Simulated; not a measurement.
System: Eu, space group Cmcm (No. 63).

Starting cell:
```yaml
crystal:
  lattice:
    - [1.99707, -3.47971, 0.00000]
    - [1.99707, 3.47971, 0.00000]
    - [0.00000, 0.00000, 6.34073]
  atoms:
    - { symbol: Eu, position: [0.83687, 0.16313, 0.75000] }
    - { symbol: Eu, position: [0.16313, 0.83687, 0.25000] }
```

Input of one of the runs behind the figure:
```
crystal:
  lattice:
    - [1.99706651, -3.47970938, 0.0]
    - [1.99706651, 3.47970938, 0.0]
    - [0.0, 0.0, 6.34072505]
  atoms:
    - { symbol: Eu, position: [0.83686714, 0.16313286, 0.75], spin: 7.0 }
    - { symbol: Eu, position: [0.16313286, 0.83686714, 0.25], spin: 7.0 }
magnetization:
  spin_polarized: true
kpoints:
  mp_grid: { grid: [12, 12, 7] }
  band_path:
    path:
      - [0.0, 0.0, 0.0]
      - [-0.5, 0.5, 0.0]
      - [-0.3323453573, 0.6676546427, 0.0]
      - [0.3323453573, 0.3323453573, 0.0]
      - [0.0, 0.0, 0.0]
      - [0.0, 0.0, 0.5]
      - [0.3323453573, 0.3323453573, 0.5]
      - [-0.3323453573, 0.6676546427, 0.5]
      - [-0.5, 0.5, 0.5]
    npoints: 8
scf:
  occupations: { method: fermi_dirac, width: 0.05 }
hamiltonian:
  xc: r2scan
  pseudopotentials: { kind: paw }
output:
  forces: true
  stress: true
  eigenvalues: true
  efg: { contact_densities: true }
  populations: true
  bader: true
  dos: { projected: true, de: 0.2, e_range: [-14, 8] }
```

Command:
```bash
dft run input.yaml --threads 1 --pin off --max-ram 3072MiB --backend cpu --events-out ev --progress --plain --runs-dir out
```

Method: periodic Kohn-Sham DFT of a crystal at fixed atoms, scaled to the stated factor times the given cell; pressure positive in compression. Level: r2SCAN, collinear spin. The state reached is ferromagnetic.

```json
{"setting": "method", "value": "frozen-core PAW"}
{"setting": "relativity", "value": "scalar"}
{"setting": "k mesh", "value": "12×12×7"}
{"setting": "occupations", "value": "Fermi–Dirac"}
{"setting": "smearing width", "value": "0.05 eV"}
{"setting": "wave cutoff", "value": "500 eV"}
{"setting": "PAW set", "value": "soft_2"}
```

V(given) is 44.06 Å³/atom.

Predict the pressure, cell moment and largest field gradient Vzz against V/V(given). The V/V(given) takes the values 0.941, 0.980, 1.000, 1.020, 1.060.

The pressure falls from 0.580 GPa at V/V(given) 0.941 to −1.078 GPa at 1.060, and changes sign near 0.976. The cell moment goes from 16.306 μB at V/V(given) 0.941 to 16.356 μB at 1.060, not monotonically, with a high of 16.364 μB at 1.020. The largest field gradient Vzz falls from 3.114 1e21 V/m² at V/V(given) 0.941 to 2.046 1e21 V/m² at 1.060. The volume at zero pressure from a fit of the pressures is 43 Å³/atom.

| V/V(given) | pressure (GPa) | cell moment (μB) | largest field gradient Vzz (1e21 V/m²) |
| --- | --- | --- | --- |
| 0.941 | 0.580 | 16.306 | 3.114 |
| 0.980 | −0.065 | 16.346 | 2.724 |
| 1.000 | −0.351 | 16.358 | 2.536 |
| 1.020 | −0.615 | 16.364 | 2.360 |
| 1.060 | −1.078 | 16.356 | 2.046 |

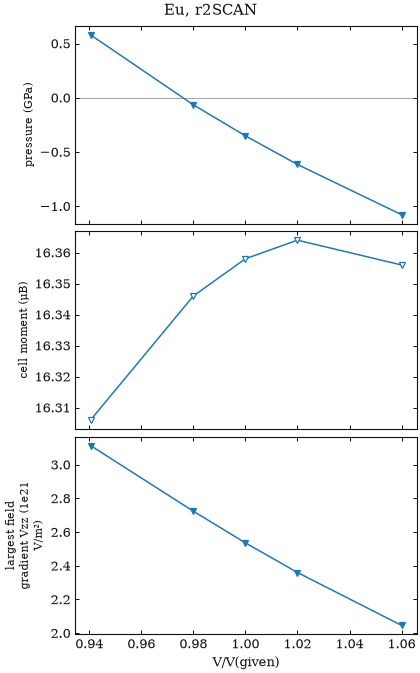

Limits of the calculation: PAW files made with PBE; field gradient without spin-orbit coupling on heavy atoms; no gap: field gradients move with the k mesh; no spin-orbit coupling on heavy atoms; open f shell, the state may not be the lowest; the atomic fractions, and in a volume scan the shape, are frozen while scaling, which makes layered, chain and framework solids too stiff.

Run times: 5 timed runs behind this (inputs of 2 atoms) took 1.7 to 2.3 min of wall time each (median 2.2 min), on one thread (processor not recorded). The program was a development build.
